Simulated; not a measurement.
Consider Mg8GaO8 (cell with a defect).

```xyz
17
Lattice="0.0000 4.4080 4.4080 4.4080 0.0000 4.4080 4.4080 4.4080 0.0000" Properties=species:S:1:pos:R:3 pbc="T T T"
Mg    8.5851    4.5223    4.5839
O     1.9099    2.1991    2.1780
Mg    6.7901    6.8443    8.7036
O     4.3845    4.7048    2.2111
Mg    2.1113    0.1344    2.1372
O     4.2457    2.2355    4.4862
Mg    5.1672    5.8555    7.3713
O     6.4786    4.5431    4.2741
Mg    4.3090    2.3054    6.5123
O     1.9761    4.6382    4.1790
Mg    6.4982    4.2339    6.3793
O     4.4162    6.6399    4.1135
Mg    2.0719    2.2731    4.3144
O     4.3782    4.3324    6.4500
Mg    4.3416    4.5034    4.2751
O     6.6906    6.7752    6.5823
Ga    3.9173    2.6989    1.7140
```

The SCF solution may not be the lowest one; PAW files of the earlier set (soft_1); the program warned that a starting moment wasn't kept; spin-polarised.

All numbers below come from an electronic-structure code, DFT PBE-D3(BJ), scalar-relativistic, plane waves, PAW.

Predict the valence pseudo-density and electron localisation function between the atoms.

Answer. Mg–O (1.95 Å): ρ is about 0.49 e/Å³ halfway; the ELF peaks at about 0.85 in the valence shell of O, 0.7 Å from its nucleus, and is about 0.35 at the midpoint (a largely ionic contact).
Ga–O (2.12 Å): the density is about 0.47 e/Å³ at the midpoint; the ELF peaks at about 0.80 in the valence shell of O, 0.6 Å from its nucleus, and is about 0.20 at the midpoint (no shared electron pair shows on this line).
Mg–O (2.01 Å): ρ is about 0.4 e/Å³ halfway; the ELF peaks at about 0.85 in the valence shell of O, 0.6 Å from its nucleus, and is about 0.35 at the midpoint (a largely ionic contact).
Mg–O (2.03 Å): the density is about 0.39 e/Å³ at the midpoint; the ELF peaks at about 0.85 in the valence shell of O, 0.6 Å from its nucleus, and is about 0.35 at the midpoint; a largely ionic contact.

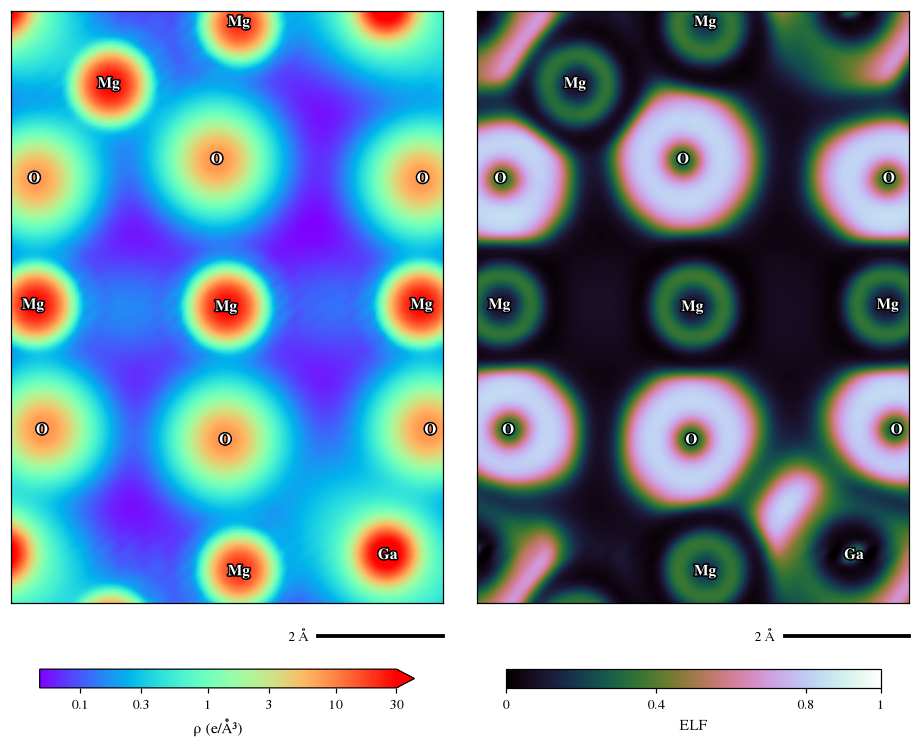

Computed valence pseudo-density and electron localisation function on the (101̄) plane of the calculation cell, in this order. 

Core electrons are frozen (PAW), and the valence fields are smoothed inside the atomic spheres.

Time and hardware: the PBE-D3(BJ) relaxation behind this (17 atoms in its input) needed 9.5 min of wall time on 4 threads of Arm Neoverse V2, with a peak memory of 1.5 GiB. Launch command: `dft run input.yaml --threads 4 --pin off --max-ram 10240MiB --backend cpu --events-out ev --progress --plain --runs-dir out`. The host was shared with other jobs. The program was a development build.
